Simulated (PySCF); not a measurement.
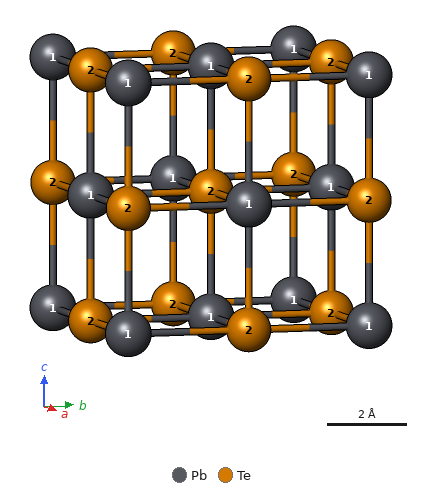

Figure 1. The structure (ball-and-stick view of the cell 4 times as large as that of the calculation, set on its symmetry axes, seen slightly off an axis; atoms are numbered from 1 in the order of the input). An atom can appear more than once, as a periodic image. Near neighbours in the periodic cell (some may lie outside the picture): Pb has 6 Te at 3.23 Å; Te has 6 Pb at 3.23 Å.

# PbTe: rpa calculation

PbTe (Fm-3m, 2 atoms in the cell), computed with Kohn-Sham DFT of a periodic cell in Gaussian orbitals, PBE, DZVP-MOLOPT-HYB/GTH-HYB (UZH), RPA, no spin polarisation (PySCF 2.14.0).

The structure derives from an entry of the Crystallography Open Database.

**What the program printed**
```
Discarded 0 diffused primitive functions, 0 contracted functions

******** <class 'pyscf.pbc.dft.krks.KRKS'> ********
method = KRKS
initial guess = minao
damping factor = 0
level_shift factor = 0
DIIS = <class 'pyscf.scf.diis.CDIIS'>
diis_start_cycle = 1
diis_space = 8
diis_damp = 0
SCF conv_tol = 1e-08
SCF conv_tol_grad = None
SCF max_cycles = 60
direct_scf = True
direct_scf_tol = 1e-13

******** PBC SCF flags ********
N kpts = 8
Exchange divergence treatment (exxdiv) = ewald
    madelung (= occupied orbital energy shift) = 0.18772860761737947
    Total energy shift due to Ewald probe charge = -1/2 * Nelec*madelung = -0.938643038087
DF object = <pyscf.pbc.df.df.GDF object>
XC functionals = pbe
small_rho_cutoff = 0
Uniform grid, mesh = [29 29 29]
Set gradient conv threshold to 0.0001

******** <class 'pyscf.pbc.df.rsdf_builder._RSNucBuilder'> ********
mesh = [13 13 13] (2197 PWs)
ke_cutoff = 9.530827210816636
omega = 0.39185047753980384
exclude_d_aux = False
exclude_dd_block = True
j2c_eig_always = False
has_long_range = True
nelec by numeric integration = 9.998424658815468
init E= -7.85646663064817

WARN: HOMO 0.206525736 == LUMO 0.206525736

nelec by numeric integration = 9.99999999999988
cycle= 1 E= -11.5773950098448  delta_E= -3.72  |g|= 1.24  |ddm|= 10.1
  HOMO = 0.16276329218  LUMO = 0.213450375714  gap/eV = 1.37927
nelec by numeric integration = 9.999999999999808
cycle= 2 E= -11.5964384361019  delta_E= -0.019  |g|= 1.23  |ddm|= 12.8
  HOMO = 0.202084911008  LUMO = 0.216569549991  gap/eV = 0.39415
nelec by numeric integration = 9.999999999999819
cycle= 3 E= -11.7177823732443  delta_E= -0.121  |g|= 0.137  |ddm|= 4.44
  HOMO = 0.20237361379  LUMO = 0.213846201057  gap/eV = 0.31219
nelec by numeric integration = 9.999999999999819
cycle= 4 E= -11.7192593575876  delta_E= -0.00148  |g|= 0.00274  |ddm|= 0.502
  HOMO = 0.202485354092  LUMO = 0.214026098362  gap/eV = 0.31404
nelec by numeric integration = 9.999999999999817
cycle= 5 E= -11.7192599055413  delta_E= -5.48e-07  |g|= 0.000428  |ddm|= 0.0112
  HOMO = 0.20246291646  LUMO = 0.214049563034  gap/eV = 0.31529
nelec by numeric integration = 9.999999999999817
cycle= 6 E= -11.7192599202078  delta_E= -1.47e-08  |g|= 2.98e-05  |ddm|= 0.00161
  HOMO = 0.202463737356  LUMO = 0.214050145874  gap/eV = 0.31528
nelec by numeric integration = 9.999999999999819
cycle= 7 E= -11.7192599202747  delta_E= -6.69e-11  |g|= 8.54e-07  |ddm|= 0.000102
  HOMO = 0.202463788079  LUMO = 0.214050206245  gap/eV = 0.31528
```

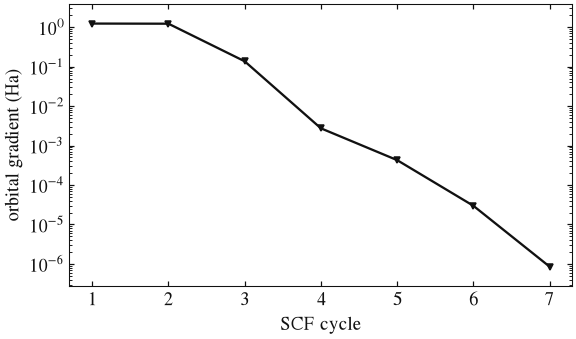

Figure 2. Convergence of the self-consistent field: orbital gradient against the SCF cycle. The residual falls at every step.

```
nelec by numeric integration = 9.999999999999817
Extra cycle  E= -11.7192599202747  delta_E= -3.73e-14  |g|= 3.27e-07  |ddm|= 3.39e-06
converged SCF energy = -11.7192599202747
fit functions by k pair: [250]
levels (eV)
k  0.0000  0.0000  0.0000   -6.655 -0.369 4.132 4.132 4.132 9.601 9.601 9.601 11.512 11.512
k  0.0000  0.0000  0.5000   -4.893 -3.730 4.588 4.588 5.509 5.825 6.221 6.221 15.113 17.655
k  0.0000  0.5000  0.0000   -4.893 -3.730 4.588 4.588 5.509 5.825 6.221 6.221 15.113 17.655
k  0.0000  0.5000  0.5000   -4.838 -2.342 0.657 2.482 2.482 8.645 11.089 11.089 12.195 15.985
k  0.5000 -0.0000  0.0000   -4.893 -3.730 4.588 4.588 5.509 5.825 6.221 6.221 15.113 17.655
k  0.5000 -0.0000  0.5000   -4.838 -2.342 0.657 2.482 2.482 8.645 11.089 11.089 12.195 15.985
k  0.5000  0.5000  0.0000   -4.838 -2.342 0.657 2.482 2.482 8.645 11.089 11.089 12.195 15.985
k  0.5000  0.5000  0.5000   -4.893 -3.730 4.588 4.588 5.509 5.825 6.221 6.221 15.113 17.655
Mulliken charges [ 0.11784 -0.11784]

******** <class 'pyscf.pbc.gw.krpa.KRPA'> ********
method = KRPA
RPA nocc = 5, nvir = 21, nkpts = 8
grid type = legendre
outcore mode = False
RPA finite size corrections = False
ACFD exchange energy = False

******** <class 'pyscf.pbc.gw.krpa.KRPA'> ********
method = KRPA
RPA nocc = 5, nvir = 21, nkpts = 8
grid type = legendre
outcore mode = False
RPA finite size corrections = True
ACFD exchange energy = False
```

The run was set up as follows.

**Input**
```python
import json
import numpy as np
from pyscf.pbc import gto, scf, dft, df

cell = gto.Cell()
cell.basis = {'Pb': 'DZVP-MOLOPT-HYB-GTH-q4', 'Te': 'DZVP-MOLOPT-HYB-GTH-q6'}
cell.pseudo = {'Pb': 'GTH-HYB-q4', 'Te': 'GTH-HYB-q6'}
cell.fromfile('TePb.cif')
cell.ke_cutoff = 50  # hartree
cell.exp_to_discard = 0.02
cell.precision = 1e-08
cell.max_memory = 5040  # MB
cell.verbose = 4
cell.build()

res = {}
kpts = cell.make_kpts([2, 2, 2])
mf = dft.KRKS(cell, kpts, xc='pbe')
mf = mf.density_fit()
mf.with_df._cderi = 'cderi.h5'  # three-centre integrals saved by an earlier run on this cell, basis and mesh
mf.grids = dft.gen_grid.UniformGrids(cell)
mf.conv_tol = 1e-08
mf.max_cycle = 60

mf.kernel()
res.update(converged=bool(mf.converged), e_tot=mf.e_tot, nelec=cell.nelectron, nao=cell.nao, mesh=list(map(int, cell.mesh)), a=cell.lattice_vectors().tolist(), coords=cell.atom_coords().tolist(),
           mo_energy=[np.real(x).tolist() for x in mf.mo_energy], mo_occ=[np.real(x).tolist() for x in mf.mo_occ])
import h5py
print('fit functions by k pair:', sorted({v['0'].shape[0] for v in h5py.File(mf.with_df._cderi)['j3c'].values()}))
res.update(kpts=cell.get_scaled_kpts(kpts).tolist())
res['parts'] = {k: float(np.real(v)) for k, v in mf.scf_summary.items() if np.isscalar(v)}
json.dump(res, open('results.json', 'w'))
if not mf.converged:
    raise SystemExit('SCF not converged')

print('levels (eV)')
for i, kp in enumerate(res['kpts'][:40]):
    print('k %7.4f %7.4f %7.4f  ' % tuple(kp), ' '.join('%.3f' % (x * 27.211386) for x in res['mo_energy'][i][:10]))

# Mulliken populations
dm, s = np.asarray(mf.make_rdm1()), np.asarray(mf.get_ovlp())
sites = cell.aoslice_by_atom()[:, 2:]
tot = np.einsum('kij,kji->i', dm, s).real / len(kpts)
res['mulliken'] = [cell.atom_charge(i) - tot[a0:a1].sum() for i, (a0, a1) in enumerate(sites)]
print('Mulliken charges', np.round(res['mulliken'], 5))

from pyscf.pbc.gw.krpa import KRPA
rpa = KRPA(mf)
rpa.kernel()
res.update(e_corr=rpa.e_corr, e_hf=rpa.e_hf, e_rpa=rpa.e_tot)
rpa.fc = True  # again, with the correction for q -> 0
rpa.kernel()
res['e_corr_fc'] = rpa.e_corr
res['done'] = True
json.dump(res, open('results.json', 'w'))
```

**File TePb.cif**
```
data_TePb
_cell_length_a 4.56932402
_cell_length_b 4.56932402
_cell_length_c 4.56932402
_cell_angle_alpha 60.00000000
_cell_angle_beta 60.00000000
_cell_angle_gamma 60.00000000
_space_group_name_H-M_alt 'P1'
_space_group_name_Hall 'P 1'
_space_group_IT_number 1
loop_
_space_group_symop_operation_xyz
'x,y,z'
loop_
_atom_site_label
_atom_site_type_symbol
_atom_site_symmetry_multiplicity
_atom_site_Wyckoff_symbol
_atom_site_fract_x
_atom_site_fract_y
_atom_site_fract_z
_atom_site_occupancy
Pb1 Pb 1 a 0.0000000000 0.0000000000 0.0000000000 1
Te1 Te 1 a 0.5000000000 0.5000000000 0.5000000000 1
```

Launch command:
```bash
OMP_NUM_THREADS=4 python -u run.py > log
```

**Summary**

| quantity | value |
| --- | --- |
| outcome | converged |
| space group (tolerance 0.01 Å) | Fm-3m (225) |
| electrons treated | 10 |
| free energy | −318.8973 eV |
| total energy | −318.8973 eV |
| Fermi energy | 5.509 eV |
| gap on the k-point mesh | 0.32 eV |
| hardware | 4 threads of Arm Neoverse V1, 24 GiB of memory available, shared host |
| wall time | 33 s (CPU time 78 s) |
| peak memory | 0.48 GiB |

**Remarks**

Further notes kept with the run: HOMO # == LUMO #. Points of doubt noted for this run: coarse mesh; small mesh and basis. The mesh needn't hold the band edges, so the true gap of this method can differ. Spin–orbit coupling is left out, which matters for Pb. The k-point mesh may be coarse for a cell of this size, so the results may not be converged.
